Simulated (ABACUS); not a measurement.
## Run report: ZnSe, geometry relaxation (part 3 of 3)

The same run, continued: ZnSe (F-43m, 2 atoms in the cell); Kohn-Sham DFT of a periodic cell, SCAN, SG15 ONCV 1.2 PBE, no spin polarisation (ABACUS 3.10.1); cutoff 1374.17 eV, 5×5×5 k-mesh, fermi-dirac of 0.05 eV. The structure derives from an entry of the Crystallography Open Database.

Geometry of the input (Å; fractional positions):
```
0.0000  2.8338  2.8338
2.8338  0.0000  2.8338
2.8338  2.8338  0.0000
Se 0.7500  0.7500  0.7500
Zn 0.0000  0.0000  0.0000
```

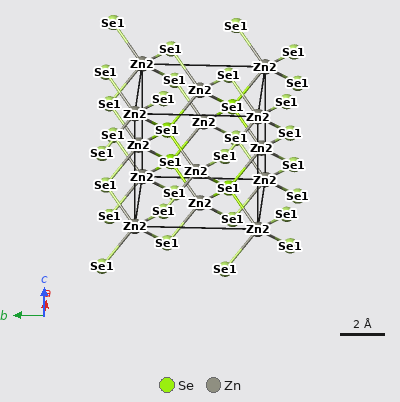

Figure 1. The input geometry (ball-and-stick view of the cell 4 times as large as that of the calculation, set on its symmetry axes, seen at an oblique angle; neighbours outside the cell are drawn fainter; atoms are numbered from 1 in the order of the input).

File STRU
```
ATOMIC_SPECIES
Se 78.9710 Se_ONCV_PBE-1.2.upf
Zn 65.3800 Zn_ONCV_PBE-1.2.upf

LATTICE_CONSTANT
7.5732633804

LATTICE_VECTORS
0.0000000000 0.7071067812 0.7071067812
0.7071067812 0.0000000000 0.7071067812
0.7071067812 0.7071067812 0.0000000000

ATOMIC_POSITIONS
Cartesian

Se
0.0
1
1.0606601718 1.0606601718 1.0606601718 1 1 1

Zn
0.0
1
0.0000000000 0.0000000000 0.0000000000 1 1 1
```

File KPT
```
K_POINTS
0
Gamma
5 5 5 0 0 0
```

Launch command:
```bash
OMP_NUM_THREADS=1 mpirun -np 4 abacus > log
```

Results in brief

```csv
quantity,value
outcome,converged
space group (tolerance 0.01 Å),F-43m (216)
electrons treated,26
free energy,−5705.1323 eV
Fermi energy,7.567 eV
gap on the k-point mesh,1.72 eV
pressure,−0.01 GPa
final volume,45.76 Å³
largest force (length of the vector) at the end,under 0.001 eV/Å
final cell,"a = 4.015 Å, b = 4.015 Å, c = 4.015 Å, α = 60.00°, β = 60.00°, γ = 60.00°"
hardware,"4 threads of AMD EPYC (Zen 4), 16 GiB of memory available, shared host"
```
